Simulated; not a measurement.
# Run report: Co, geometry relaxation (part 3 of 3)

Continued. System: Co (slab, 4 atoms in the cell). Method: DFT PBEsol, scalar-relativistic, plane waves, PAW, spin-polarised; cutoff 420 eV, 12×12×1 k-mesh, Gaussian smearing of 0.1 eV, collinear spins. The structure derives from a Materials Project entry. The input holds or restrains some coordinates. It belongs to a series of runs on one base structure; here: clean slab, lower half held.

Geometry of the input (Å; fractional positions):
```
2.4564  0.0000  0.0000
-1.2282  2.1273  0.0000
0.0000  0.0000  22.9543
Co 0.3333  0.6667  0.3703
Co 0.6667  0.3333  0.4568
Co 0.3333  0.6667  0.5432
Co 0.6667  0.3333  0.6297
```

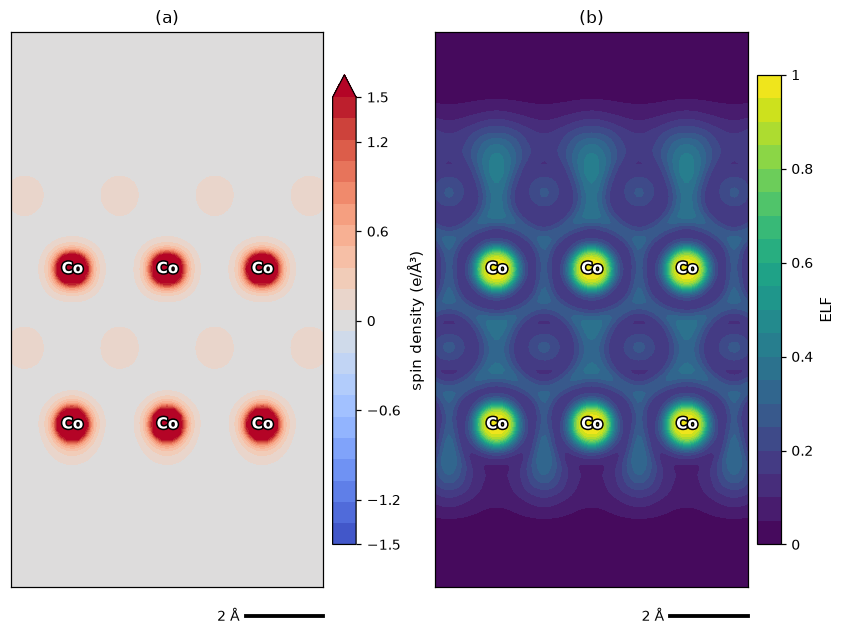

*(a) spin density (up minus down); (b) electron localisation function on the (11̄0) plane of the calculation cell, a cut from vacuum to vacuum.*

Co–Co (2.46 Å): the ELF is about 0.25 at the midpoint; no shared electron pair. The strong features right at Co lie inside the PAW spheres (semicore, d or f shells) and say nothing about bonding. The cell of the calculation (4 atoms) carries 6.7 μB net.

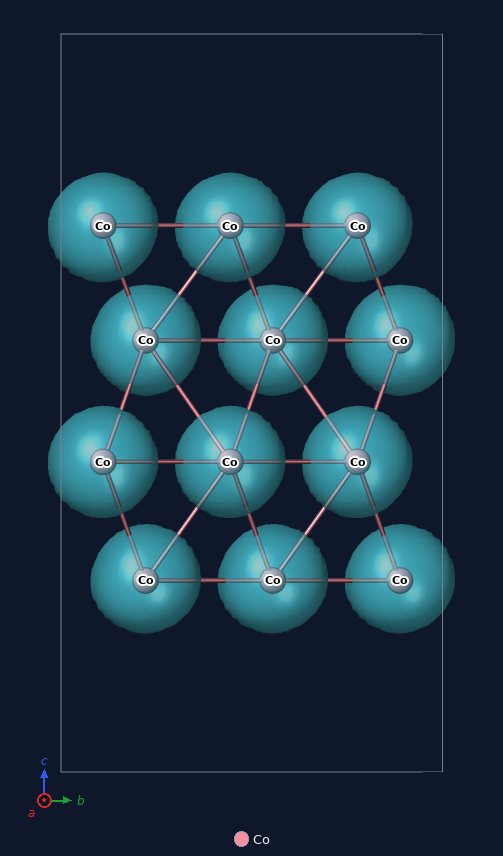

*Isosurface of the valence charge density (pseudo) at 0.6 e/Å³ (cyan), seen along the a axis. Sticks mark near contacts.*

At this value the density breaks into separate islands; it holds about 85 % of the electrons treated as valence (semicore included). It is pinched off along the Co–Co (2.39 Å) and Co–Co (2.44 Å) contacts. On the grid the lowest density along these lines, outside the cores, is 0.41 e/Å³ (Co–Co, 2.39 Å) and 0.37 e/Å³ (Co–Co, 2.44 Å).

Results in brief:

| quantity | value |
| --- | --- |
| outcome | converged under the restraints of the input |
| electrons treated | 68 |
| free energy | −20370.3052 eV |
| work function, top face | 5.12 eV |
| work function, bottom face | 5.16 eV |
| Fermi energy | 3.514 eV |
| gap on the k-point mesh | none (metallic) |
| net moment of the cell | 6.73 μB |
| integrated absolute moment | 7.28 μB |
| final volume | 119.95 Å³ |
| work function (upper face) | 5.12 eV |
| largest force (length of the vector) at the end, held atoms and coordinates included | 0.432 eV/Å |
| hardware | 2 threads of Intel Xeon @ 2.50GHz (Skylake/Cascade Lake), 189 GiB of memory available, shared host |
| wall time | 1.8 min (CPU time 3.3 min) |
| peak memory | 0.51 GiB |

Remarks:

Warnings of the run: the exchange-correlation potential is rough where the density is thin.
